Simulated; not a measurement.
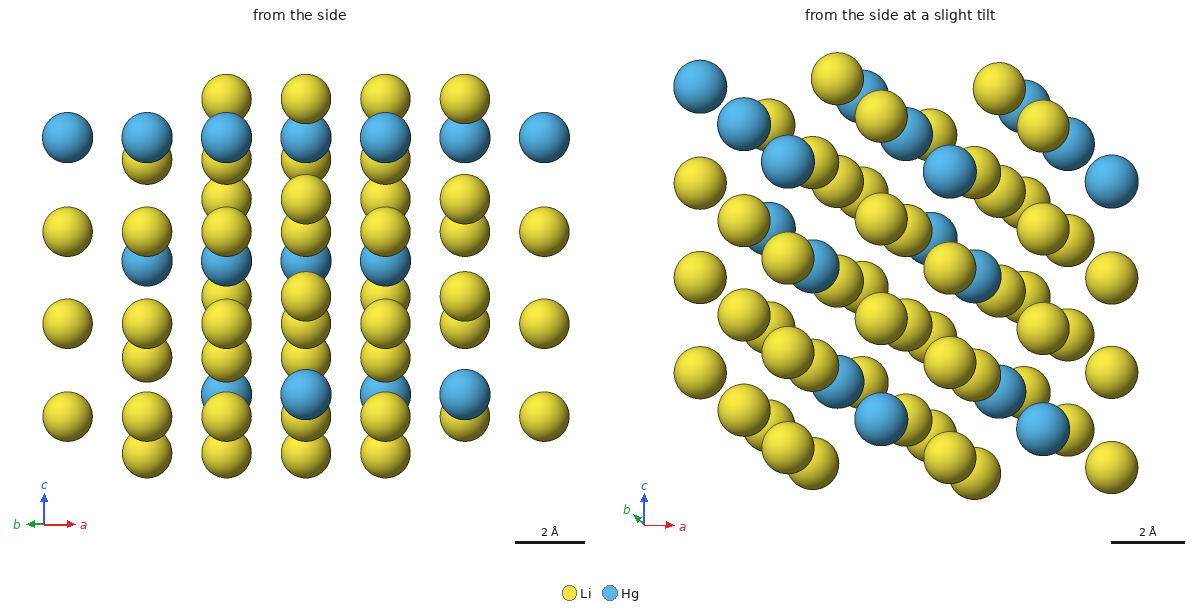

A spheres-only picture of a periodic slab, seen from the side and from the side at a slight tilt. The surface normal points up in side views; the vacuum is left out. 2×2 cells are drawn in the plane, with atoms at the edges repeated.

The cell holds 9 Li, 3 Hg. The slab was cut from bulk Li3Hg (Fm-3m).

What is exposed at the top and at the bottom?

The top face ends in Li, the bottom face in Li.

Read the thickness off the scale bar.

About 10 Å from the lowest to the highest atom.

What is the order of the atomic planes, starting from the top?

Twelve planes: Li / Hg / Li / Li / Li / Hg / Li / Li / Li / Hg / Li / Li.

Name the surface by its Miller indices.

(1 1 1).

The calculation used DFT PBE, scalar-relativistic, plane waves, PAW, with a 420 eV plane-wave basis, Brillouin-zone sampling on a 9×9×1 mesh, Gaussian smearing of 0.1 eV, no spin polarisation.

Give the work function of each face.

2.85 eV at the top and 2.90 eV at the bottom.

The structure comes from a structure as deposited in the Crystallography Open Database, from which, or from its relaxed cell, a slab was cut. The atoms were relaxed in a fixed cell with the program, DFT PBE, scalar-relativistic, plane waves, PAW.

The PBE relaxation behind this (12 atoms in its input) needed 77 s of wall time on 2 threads of AMD EPYC 7R43 (Zen 3), with a peak memory of 0.83 GiB. The command was `dft run input.yaml --threads 2 --pin off --max-ram 5632MiB --backend cpu --events-out ev --progress --plain --runs-dir out`. The host was shared with other jobs. The program was a development build.
